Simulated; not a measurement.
# La2PdO4 (I4/mmm): the equilibrium volume, part 2 of 3

At what volume is La2PdO4 (I4/mmm) free of pressure?

DFT PBEsol, scalar-relativistic, plane waves, PAW. Earlier steps stand in the parts before.

## 3. Full relaxation (PBEsol, 8×8×8 mesh)

input.yaml reads:

```yaml
crystal:
  lattice:
    - [-2.03423601, 2.03423601, 6.33096386]
    - [2.03423601, -2.03423601, 6.33096386]
    - [2.03423601, 2.03423601, -6.33096386]
  atoms:
    - { symbol: La, position: [0.351, 0.351, 0.0] }
    - { symbol: La, position: [0.649, 0.649, 0.0] }
    - { symbol: Pd, position: [0.0, 0.0, 0.0], spin: 0.14 }
    - { symbol: O, position: [0.5, 0.0, 0.5], spin: 0.06 }
    - { symbol: O, position: [0.0, 0.5, 0.5], spin: 0.06 }
    - { symbol: O, position: [0.75, 0.25, 0.5] }
    - { symbol: O, position: [0.25, 0.75, 0.5] }
basis:
  ecutwfc: 420
kpoints:
  mp_grid: { grid: [8, 8, 8] }
hamiltonian:
  xc: pbesol
scf:
  occupations: { method: gaussian, width: 0.1 }
output:
  forces: true
  stress: true
  eigenvalues: true
  populations: true
magnetization:
  spin_polarized: true
relax:
  adjacent_minimum: "off"
  f_tol: 0.05
  max_steps: 80
  cell: { stress_tol: 0.5 }
```

Launch:

```
$ dft run input.yaml --threads 8 --pin off --max-ram 14336MiB --backend cpu --events-out ev --progress --plain --runs-dir out
```

The log of the run:

```text
Warning: RAYON_NUM_THREADS=8 ignored (pool sized by the plan → 8); use --threads N
basis.fft_grid_basis auto: the FFT boxes are laid along the combinations [[1, 0, 1], [0, 1, 1], [0, 0, 1]] of the cell's own vectors, 4.068, 4.068 and 6.954 Å long. The dense box has 30×30×48 points. Along the cell's own vectors, as sized, it would have 48×48×48, 2.56 times as many. Of the 16 symmetry operations that the crystal satisfies within crystal.symmetry.tolerance (time reversal apart; of a slab, those that keep its plane) the dense box along the cell's own vectors carries 16, and the one as laid loses 12 of those. basis.fft_grid_basis: typed keeps the cell's own vectors: state it where this run's energies or levels are differenced outside the engine with another run's, or held beside a run that keeps those vectors.
La: projections on atomic orbitals take those of the free atom [Kr 4d10] 4f0 5s2 5p6 5d1 6s2, of charge +0.00 (hamiltonian.pseudopotentials.projection_atoms); the dataset's partial waves leave at most 1.9e-5 of an orbital's norm unspanned inside its sphere
Engine: dft, x86_64-unknown-linux-gnu
Pseudopotentials: kind: paw
Pseudopotential: La, paw, valence charge 11, recommended cutoff 420 eV (normal), La.paw
Pseudopotential: Pd, paw, valence charge 18, recommended cutoff 420 eV (normal), Pd.paw
Pseudopotential: O, paw, valence charge 6, recommended cutoff 420 eV (normal), O.paw
Functional definition: PBEsol
  exchange = pbesol_x
  correlation = pbesol_c
Crystal: 7 atoms, lattice volume = 104.793 Å³
Basis set: ecut = 420 eV, 2025 PW (Γ), FFT grids on a1+a3, a2+a3, a3, exchange–correlation on 60×60×96 points (8 copies of the dense FFT grid, shifted against one another)
Bands: 40, of which v1, the nominal top of the filled ones, is band 32 counted from 1 (31 counted from 0)
Symmetry: 16 space group operations
Space group: I4/mmm (ITA 139), of the structure as read, at distance tolerance 4.7e-5 Å
Magnetic group: BNS 139.531 (UNI 1191), of the structure as read, at distance tolerance 4.7e-5 Å
k-points: 59 of 512
Non-local potential: La, projectors of the file, l = 0: 3, l = 1: 2, l = 2: 2, l = 3: 3
Non-local potential: Pd, projectors of the file, l = 0: 2, l = 1: 2, l = 2: 2, l = 3: 1
Non-local potential: O, projectors of the file, l = 0: 2, l = 1: 2, l = 2: 1
PAW form: soft (Blöchl's): semilocal exchange-correlation on the pseudo side does not see the compensation charge
PAW frozen core: La, regenerated for the run's functional, and the local potential with it (the file was generated under x = pbe(κ = 0.804, μ = 0.2195149727645171), c = pbe(β = 0.06672455060314922))
PAW frozen core: Pd, regenerated for the run's functional, and the local potential with it (the file was generated under x = pbe(κ = 0.804, μ = 0.2195149727645171), c = pbe(β = 0.06672455060314922))
PAW frozen core: O, regenerated for the run's functional, and the local potential with it (the file was generated under x = pbe(κ = 0.804, μ = 0.2195149727645171), c = pbe(β = 0.06672455060314922))
PAW one-centre angular grid: La, 590 points (default); XC on 64 Gauss nodes
PAW one-centre angular grid: Pd, 590 points (default); XC on 64 Gauss nodes
PAW one-centre angular grid: O, 110 points (default); XC on 64 Gauss nodes
Initial density: superposition of atomic densities (chi_scale 0.1, normalization cell, long waves kept (reshape's long-wave potential 0.04 eV rms))
Starting moments: Σ|m| = 0.26 μB on 3 of 7 sites
Initial wavefunctions: pseudopotential atomic-orbital guess
Functional: x = pbesol(κ = 0.804, μ = 0.12345679012345678), c = pbesol(β = 0.046)
SCF iter   1: F=—  HF=-21500.060875 eV  |F-HF|=—  |Δ(HF+E_count)|=         —  Δρ=2.39e-1 (↑2.39e-1 ↓2.35e-1)  dr2=5.30e2  dr2_m=1.32e-2  M=0.047 μB ∫|m|=0.081 μB  β_m=0.30  ethr=3.10e-3  ⟨swp⟩=4.7  Hψ=15660  notcnv=0
Mixer restart at iter 1: flushing history
preconditioner: auto → Kerker (q_TF=auto, 2.513 Å⁻¹)  [metal: Δε(μ)=0.001 eV  Ē_g=9.351 eV  σ=0.100 eV  W_gap=0.01  n_scr=32 (ndim 8)  ℏωp=26.2 eV  f_vac=0.000  D(μ)=33.45/eV (n_scr^D=746)]
spin=Collinear: Kerker preconditioning applied to the charge; magnetization (m = ρ↑ − ρ↓) channel mixes plain (no charge-response kernel on spin).
SCF iter   2: F=—  HF=-21485.251290 eV  |F-HF|=—  |Δ(HF+E_count)|=    1.48e1  Δρ=7.78e-2 (↑7.51e-2 ↓7.78e-2)  dr2=2.21e1  dr2_m=4.63e-3  M=0.157 μB ∫|m|=0.158 μB  β_m=0.27  ethr=3.10e-3  ⟨swp⟩=15.3  Hψ=40273  notcnv=2  defer=38
SCF iter   3: F=—  HF=-21481.399384 eV  |F-HF|=—  |Δ(HF+E_count)|=    3.85e0  Δρ=4.81e-2 (↑4.70e-2 ↓4.81e-2)  dr2=7.78e0  dr2_m=2.11e-3  M=0.121 μB ∫|m|=0.128 μB  β_m=0.64  ethr=3.10e-3  ⟨swp⟩=4.1  Hψ=10982  notcnv=0  defer=362
SCF iter   4: F=—  HF=-21480.767348 eV  |F-HF|=—  |Δ(HF+E_count)|=   6.32e-1  Δρ=1.09e-2 (↑1.07e-2 ↓1.09e-2)  dr2=5.99e-1  dr2_m=6.15e-4  M=0.071 μB ∫|m|=0.084 μB  β_m=0.71  ethr=3.10e-3  ⟨swp⟩=9.6  Hψ=18967  notcnv=0  defer=408
SCF iter   5: F=—  HF=-21480.793103 eV  |F-HF|=—  |Δ(HF+E_count)|=   2.58e-2  Δρ=6.62e-3 (↑6.62e-3 ↓6.15e-3)  dr2=4.31e-1  dr2_m=2.03e-4  M=0.051 μB ∫|m|=0.060 μB  β_m=0.86  ethr=9.36e-4  ⟨swp⟩=10.6  Hψ=15076  notcnv=0  defer=470
SCF iter   6: F=—  HF=-21480.793521 eV  |F-HF|=—  |Δ(HF+E_count)|=   4.18e-4  Δρ=6.55e-3 (↑6.55e-3 ↓6.32e-3)  dr2=3.22e-1  dr2_m=6.19e-5  M=0.039 μB ∫|m|=0.045 μB  β_m=0.82  ethr=6.74e-4  ⟨swp⟩=4.8  Hψ=7095  notcnv=0  defer=401
SCF iter   7: F=—  HF=-21480.760947 eV  |F-HF|=—  |Δ(HF+E_count)|=         —  Δρ=5.07e-3 (↑5.07e-3 ↓4.81e-3)  dr2=2.22e-1  dr2_m=5.93e-5  M=0.031 μB ∫|m|=0.036 μB  β_m=0.82  ethr=5.03e-4  ⟨swp⟩=4.7  Hψ=6823  notcnv=0  defer=385
Mixer restart at iter 7: flushing history
SCF iter   8: F=—  HF=-21480.702423 eV  |F-HF|=—  |Δ(HF+E_count)|=         —  Δρ=2.71e-3 (↑2.50e-3 ↓2.71e-3)  dr2=4.56e-2  dr2_m=7.16e-5  M=0.022 μB ∫|m|=0.025 μB  β_m=0.82  ethr=3.48e-4  ⟨swp⟩=7.3  Hψ=9400  notcnv=0  defer=395
Mixer restart at iter 8: flushing history
SCF iter   9: F=—  HF=-21480.697260 eV  |F-HF|=—  |Δ(HF+E_count)|=   5.16e-3  Δρ=1.15e-3 (↑1.15e-3 ↓1.06e-3)  dr2=2.02e-2  dr2_m=3.96e-5  M=0.015 μB ∫|m|=0.018 μB  β_m=0.89  ethr=7.13e-5  ⟨swp⟩=3.8  Hψ=10309  notcnv=0  defer=355
SCF iter  10: F=—  HF=-21480.693811 eV  |F-HF|=—  |Δ(HF+E_count)|=   3.45e-3  Δρ=8.82e-4 (↑8.32e-4 ↓8.82e-4)  dr2=8.56e-3  dr2_m=1.61e-5  M=0.010 μB ∫|m|=0.012 μB  β_m=0.94  ethr=3.16e-5  ⟨swp⟩=2.5  Hψ=6708  notcnv=0  defer=353
SCF iter  11: F=—  HF=-21480.691583 eV  |F-HF|=—  |Δ(HF+E_count)|=   2.23e-3  Δρ=4.85e-4 (↑4.59e-4 ↓4.85e-4)  dr2=1.22e-3  dr2_m=7.02e-7  M=0.002 μB ∫|m|=0.003 μB  β_m=0.85  ethr=1.34e-5  ⟨swp⟩=3.0  Hψ=7717  notcnv=0  defer=354
SCF iter  12: F=—  HF=-21480.691538 eV  |F-HF|=—  |Δ(HF+E_count)|=   4.55e-5  Δρ=2.37e-4 (↑2.37e-4 ↓2.31e-4)  dr2=2.17e-4  dr2_m=1.07e-7  M=0.001 μB ∫|m|=0.001 μB  β_m=0.85  ethr=1.90e-6  ⟨swp⟩=2.4  Hψ=7977  notcnv=0  defer=352
SCF iter  13: F=—  HF=-21480.691520 eV  |F-HF|=—  |Δ(HF+E_count)|=   1.74e-5  Δρ=1.00e-4 (↑1.00e-4 ↓9.83e-5)  dr2=5.86e-5  dr2_m=5.80e-9  M=0.000 μB ∫|m|=0.000 μB  β_m=0.80  ethr=3.39e-7  ⟨swp⟩=2.0  Hψ=7648  notcnv=0  defer=348
SCF iter  14: F=—  HF=-21480.691511 eV  |F-HF|=—  |Δ(HF+E_count)|=   9.73e-6  Δρ=3.39e-5 (↑3.39e-5 ↓3.35e-5)  dr2=7.61e-6  dr2_m=3.84e-10  M=-0.000 μB ∫|m|=0.000 μB  β_m=0.88  ethr=9.16e-8  ⟨swp⟩=2.0  Hψ=6603  notcnv=0  defer=348
SCF iter  15: F=—  HF=-21480.691510 eV  |F-HF|=—  |Δ(HF+E_count)|=   4.09e-7  Δρ=1.28e-5 (↑1.26e-5 ↓1.28e-5)  dr2=1.49e-6  dr2_m=1.14e-9  M=-0.000 μB ∫|m|=0.000 μB  β_m=0.94  ethr=1.19e-8  ⟨swp⟩=2.3  Hψ=7583  notcnv=0  defer=349
SCF iter  16: F=—  HF=-21480.691510 eV  |F-HF|=—  |Δ(HF+E_count)|=   8.73e-8  Δρ=3.41e-6 (↑3.41e-6 ↓3.32e-6)  dr2=5.95e-8  dr2_m=3.70e-10  M=-0.000 μB ∫|m|=0.000 μB  β_m=0.97  ethr=2.33e-9  ⟨swp⟩=2.1  Hψ=7156  notcnv=0  defer=350
iter 17 did not close the SCF: its close was put off until two iterations running show no level that it waits for move by more than its bar (scf_convergence_deferred on its scf_iter line)
SCF iter  17: F=-21480.691510 eV  HF=-21480.691510 eV  |F-HF|=6.01e-9  |Δ(HF+E_count)|=   5.47e-8  Δρ=1.46e-6 (↑1.46e-6 ↓1.46e-6)  dr2=1.04e-8  dr2_m=2.72e-11  M=-0.000 μB ∫|m|=0.000 μB  β_m=0.99  ethr=9.30e-11  ⟨swp⟩=18.0  Hψ=35509  notcnv=0
iter 18 did not close the SCF: its close was put off until two iterations running show no level that it waits for move by more than its bar (scf_convergence_deferred on its scf_iter line)
SCF iter  18: F=-21480.691510 eV  HF=-21480.691510 eV  |F-HF|=7.28e-10  |Δ(HF+E_count)|=  4.73e-11  Δρ=5.14e-7 (↑5.14e-7 ↓4.86e-7)  dr2=8.92e-10  dr2_m=5.96e-12  M=-0.000 μB ∫|m|=0.000 μB  β_m=0.99  ethr=1.63e-11  ⟨swp⟩=2.0  Hψ=12550  notcnv=0
SCF iter  19: F=-21480.691510 eV  HF=-21480.691510 eV  |F-HF|=1.46e-11  |Δ(HF+E_count)|=  1.35e-10  Δρ=9.65e-8 (↑7.85e-8 ↓9.65e-8)  dr2=2.16e-11  dr2_m=2.44e-12  M=-0.000 μB ∫|m|=0.000 μB  ethr=1.39e-12  ⟨swp⟩=1.0  Hψ=13427  notcnv=0
WARN: the starting moments were not kept: the SCF closed with an absolute magnetisation of 1.1e-5 μB, where they sum to 0.26 μB in size (3 sites). That is at most 0.1 of that sum. Measured as dr2_m measures the in/out step, that magnetisation stands 4.7e-11 eV from none, at or under the dr2_threshold of 1.0e-7 eV: it is no larger than a step whose dr2_m would equal this threshold. The system may hold no moment; this SCF shows only that its start led to no more than that. To try another start: raise the starting moments (crystal.atoms[].spin, magnetization.per_species, magnetization.initial_magnetization, or on a non-collinear deck that types none of these the spinor_matrix: blocks that start its atoms; where the total moment is fixed, keep their sum and leave initial_magnetization as it is; typed ones take the place of any that the run laid by itself, positive ones on a crystal's lanthanoids without a Hubbard term where scf.initial_density.shell_occupations: [] is typed) or, if the notice of its spin-set hold's release reads "site moments contracting" or "site moments show no strong build", lengthen the hold (scf.mixing.spin_hold: { on: { confirm: 4 } }). Each may lead to a state that holds a moment. A second SCF, from the converged charge density, with the starting moments and any scf.initial_density.shell_occupations laid on it anew, would have followed, and was not run: the deck does not ask for one (magnetization.retry_lost_moments is false, the default). To let it run, set magnetization.retry_lost_moments: true and run the deck again, where that key's refused combinations let it; where memory then withholds it, that run's warning says so.
SCF 1 converged in 19 iterations: F = -21480.691510 eV  dr2 = 2.16e-11
relax step   1: F+E_penalty+E_count = -21480.69151035 eV  Δ(F+E_penalty+E_count) = +0.000e0 eV  max|allowed force component| = 7.014e-1 eV/Å  Δτ_max = 0.0000 Å  P = -5.202 GPa  Ω = 104.793 Å³  (19 SCF iters, dr2 threshold 1.00e-7 eV, accepted)
[... 20 lines left out ...]
relax step   2: F+E_penalty+E_count = -21480.63256089 eV  Δ(F+E_penalty+E_count) = +5.895e-2 eV  max|allowed force component| = 1.436e0 eV/Å  Δτ_max = 0.0680 Å  P = +5.879 GPa  Ω = 98.026 Å³  energy of the carried Pulay correction = +2.196e-2 eV  (10 SCF iters, dr2 threshold 7.00e-7 eV, rejected (line search))
[... 21 lines left out ...]
relax step   3: F+E_penalty+E_count = -21480.76895900 eV  Δ(F+E_penalty+E_count) = -7.745e-2 eV  max|allowed force component| = 1.372e-1 eV/Å  Δτ_max = 0.0116 Å  P = +0.709 GPa  Ω = 100.981 Å³  energy of the carried Pulay correction = +1.219e-2 eV  (13 SCF iters, accepted)
[... 15 lines left out ...]
relax step   4: F+E_penalty+E_count = -21480.77127072 eV  Δ(F+E_penalty+E_count) = -2.312e-3 eV  max|allowed force component| = 1.005e-1 eV/Å  Δτ_max = 0.0120 Å  P = -0.119 GPa  Ω = 101.475 Å³  energy of the carried Pulay correction = +1.059e-2 eV  (8 SCF iters, dr2 threshold 7.00e-7 eV, accepted)
[... 13 lines left out ...]
relax step   5: F+E_penalty+E_count = -21480.77239806 eV  Δ(F+E_penalty+E_count) = -1.127e-3 eV  max|allowed force component| = 1.684e-2 eV/Å  Δτ_max = 0.0054 Å  P = -0.002 GPa  Ω = 101.342 Å³  energy of the carried Pulay correction = +1.102e-2 eV  (7 SCF iters, dr2 threshold 6.31e-7 eV, accepted)
[... 14 lines left out ...]
relax step   6: F+E_penalty+E_count = -21480.76309500 eV  Δ(F+E_penalty+E_count) = +9.303e-3 eV  max|allowed force component| = 1.698e-2 eV/Å  Δτ_max = 0.0000 Å  P = -0.162 GPa  Ω = 101.342 Å³  stress off target by 1.98e-1 GPa  SCF on the basis re-selected at this cell (its energy is not comparable with the rows above)  (7 SCF iters)
basis re-selected at this cell: Δ(F+E_penalty+E_count) = +9.303e-3 eV, ΔP = -0.159 GPa vs the last step (what re-selecting the basis moved, of the pressure what is left beyond the Pulay correction that the steps carried, after the strain that the cell walked since its last selection, with what the two solves' SCF thresholds leave and, on support functions, any second-order correction that the steps lacked; it is no measure of the basis error at this ecutwfc). The dense FFT grid was sized anew with the basis: this SCF ran on 27×27×48 points, the steps before it on 30×30×48, so part of this shift can come from that change (see relax.cell in the input reference). This SCF's stress stands 1.98e-1 GPa from its target on what of the cell is left free (relax.cell.stress_tol is 5.00e-1 GPa) and its largest allowed force component is 1.70e-2 eV/Å (relax.f_tol is 5.00e-2 eV/Å): within both
SCF converged after 7 iterations
Magnetization: 0.0000 μB (32.0000 up, 32.0000 down)
Absolute magnetization: 0.0000 μB (∫|ρ↑−ρ↓|, with the PAW one-centre terms)
Spin contamination: 0.0000 ħ² per cell (⟨S²⟩ above its minimum at these occupations)
Per-site moments (μB) at R_I (Å): [(-1.77337270195732e-11, 0.9765484735059642), (-1.7733736065734675e-11, 0.9765484735059649), (4.2818599759511695e-9, 0.8313744093308962), (2.1563339508432512e-9, 0.8313744093308962), (2.1563340113874363e-9, 0.8313744093308962), (1.7290243018534273e-10, 0.9765484735059642), (1.7290243165205327e-10, 0.9765484735059642)]
Free energy (F): -21480.763095 eV
Harris-Foulkes:  -21480.763095 eV  (|F-HF|=4.65e-9)
Internal energy: -21480.748226 eV  (E = F + TS)
E sigma→0 (E₀):  -21480.755661 eV
Entropy (-TS):   -0.014869 eV (-2.124 meV/atom)
Fermi energy:    11.737328 eV
--- Per-component energies (eV) ---
  E_band       = -226.681067
  E_kinetic    = 1598.152593
  E_local      = -4581.344118  (includes V_loc(G=0)·N_el)
  E_nonlocal   = 609.864244
  E_hartree    = 1815.824915
  E_xc         = -737.613923
  E_vxc        = -882.056135  (∫ρ·V_xc dr)
  E_paw        = -14952.436079  (= ΣΔE_a)
  E_vpaw       = -602.953039  (= ΣTr[D̂ρ^β])
  E_aug_tail   = 0.009915  (compensation charges beyond the density's cutoff)
  E_ewald      = -5233.988467
  E_core_change = 0.782695  (= ΣΔE_core)
  E_smearing   = -0.014869  (= −TS)
  E_closure    = 0.000000  (closes the sum)
  Σ components = -21480.763095   (vs F -21480.763095, Δ=0.00e0)
--- Forces (eV/Å), atoms counted from 1 ---
  atom   1  La     0.00000000     0.00000000    -0.01697588
  atom   2  La    -0.00000000     0.00000000     0.01697588
  atom   3  Pd    -0.00000000     0.00000000     0.00000000
  atom   4  O     -0.00000000     0.00000000    -0.00000000
  atom   5  O      0.00000000    -0.00000000    -0.00000000
  atom   6  O      0.00000000     0.00000000     0.00000000
  atom   7  O     -0.00000000     0.00000000    -0.00000000
  max |Σ_I F_I| component: 5.42e-19 eV/Å
--- Stress (GPa, compression-positive) ---
       -0.198110       0.000000      -0.000000
        0.000000      -0.198110       0.000000
       -0.000000       0.000000      -0.088639
  P = ⅓ Tr σ = -0.1616 GPa (-1.616 kbar)
--- Band table (eV; the first three rows and the last of 118) ---
  k-point 0 ↑: bands = ["-72.7396", "-38.7479", "-38.7479", "-37.9930", "-18.5625", "-18.2886", "-6.8732", "-5.7669", "-5.5059", "-4.4703", "-2.4054", "-2.4054", "-1.9985", "-1.9985", "-1.8707", "-0.3774", "7.4486", "7.4486", "7.6045", "8.8537", "8.8814", "8.9595", "8.9823", "8.9823", "9.4581", "9.4581", "9.5422", "9.5422", "9.6125", "9.7442", "10.5760", "10.6659", "10.6659", "14.7440", "15.9380", "16.1854", "16.4843", "16.4843", "16.4886", "16.5493"]
[... 3 lines left out ...]
--- Relaxed structure (5 steps of the walk, 4 accepted, 1 SCFs on fresh bases) ---
  F+E_penalty+E_count = -21480.76309500 eV   max|allowed force component| = 1.698e-2 eV/Å   (the final SCF, on the basis selected at the relaxed cell)
  cell:  # Å, volume = 101.3420 Å³
    - [-2.015453113529446, 2.015453113529446, 6.237117407382024]
    - [2.015453113529446, -2.015453113529446, 6.237117407382024]
    - [2.015453113529446, 2.015453113529446, -6.237117407382024]
  atoms:
    - { symbol: La, position: [0.3495626851040684, 0.3495626851040684, 1.2816927528277985e-35] }
    - { symbol: La, position: [0.6504373148959315, 0.6504373148959315, 2.7531266351139066e-35] }
    - { symbol: Pd, position: [-1.2721717355247846e-19, -1.272171735524785e-19, -5.056070025112874e-35] }
    - { symbol: O, position: [0.49999999999999994, -1.272171735524785e-19, 0.49999999999999994] }
    - { symbol: O, position: [-1.2721717355247844e-19, 0.49999999999999994, 0.49999999999999994] }
    - { symbol: O, position: [0.75, 0.25, 0.49999999999999994] }
    - { symbol: O, position: [0.25, 0.75, 0.49999999999999994] }
--- Löwdin populations: 7 sites ---
  site symbol       q [e]    m [muB]
     0     La     10.3112    -0.0000
     1     La     10.3112    -0.0000
     2     Pd     16.7026     0.0000
     3      O      6.7220     0.0000
     4      O      6.7220     0.0000
     5      O      6.4841     0.0000
     6      O      6.4841     0.0000
  spilling = 0.004106 (of n_electrons = 64.000000)
```

Run time: 23 s. Hardware: 8 threads of Intel Xeon 6975P-C (Granite Rapids), shared host; peak memory 0.89 GiB.

Step by step:

```csv
step,energy from step 1 (meV/atom),largest force component (eV/Å),pressure (GPa),volume (Å³/atom)
1,0.0,0.701,-5.20,14.970
2,8.4,1.436,5.88,14.004
3,-11.1,0.137,0.71,14.426
4,-11.4,0.101,-0.12,14.496
5,-11.6,0.017,0.00,14.477
6,-10.2,0.017,-0.16,14.477
```

Step 1 is the start. Step 2 was tried and not accepted. Step 6 repeats the geometry before it on a plane-wave basis chosen anew for the final cell, which shifts the energy by +1.3 meV/atom. The run keeps the 16 symmetry operations that it found, so it can't reach a distortion that breaks them.

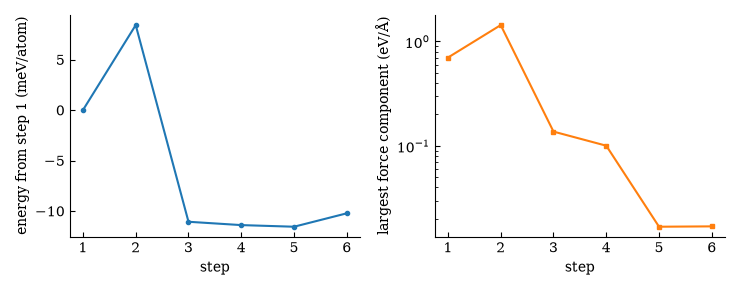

Energy and largest force along the relaxation.

Read off: volume 14.477 Å³/atom, pressure -0.16 GPa, a metal on this mesh, no moment left.

(Continued in part 3 of 3.)
